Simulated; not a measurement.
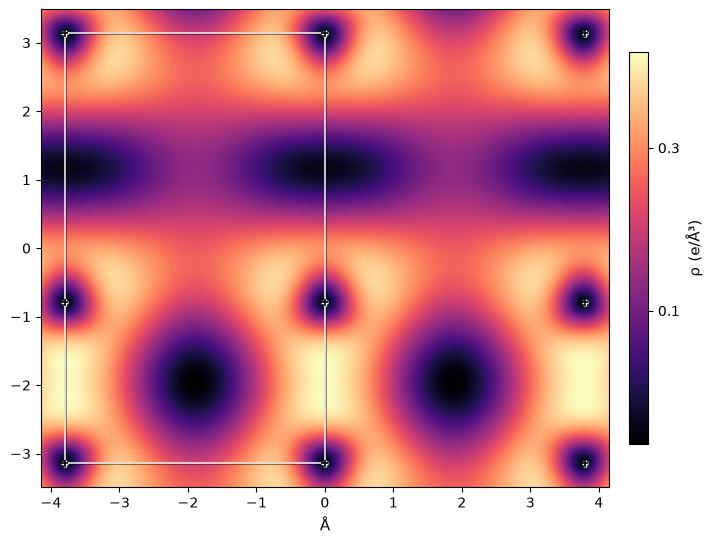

The valence pseudo-density on a plane through atoms (crosses mark nuclei in the plane).

Level of theory: DFT, PBEsol, PAW with the program's default frozen-core files, scalar-relativistic; relaxation of atoms.

Candidates:
A. Si, a = 3.80 Å, b = 3.80 Å, c = 6.28 Å, α = 90.00°, β = 90.00°, γ = 120.00°. Space group P6₃/mmc; a cell that goes back to a database of computed crystals (as listed there, or changed since), not necessarily the ambient phase.
B. N, a = 4.40 Å, b = 4.40 Å, c = 5.72 Å, α = 90.00°, β = 90.00°, γ = 90.00°. Space group P4₂/mnm; a cell that goes back to a database of computed crystals (as listed there, or changed since), not necessarily the ambient phase.

Question: Which candidate gave the map?

Answer: Candidate A: Si on the (100) plane of the conventional cell, which holds Si. Si–Si (2.35 Å): ρ is about 0.56 e/Å³ halfway.

Time and hardware: of two timed runs behind this (PBEsol relaxation), the shorter took 6.5 s of wall time and the longer 9.5 s, on one thread of Intel Xeon Platinum 8259CL (Skylake/Cascade Lake) or Intel Xeon Platinum 8488C (Sapphire Rapids). Shared hosts; development build.
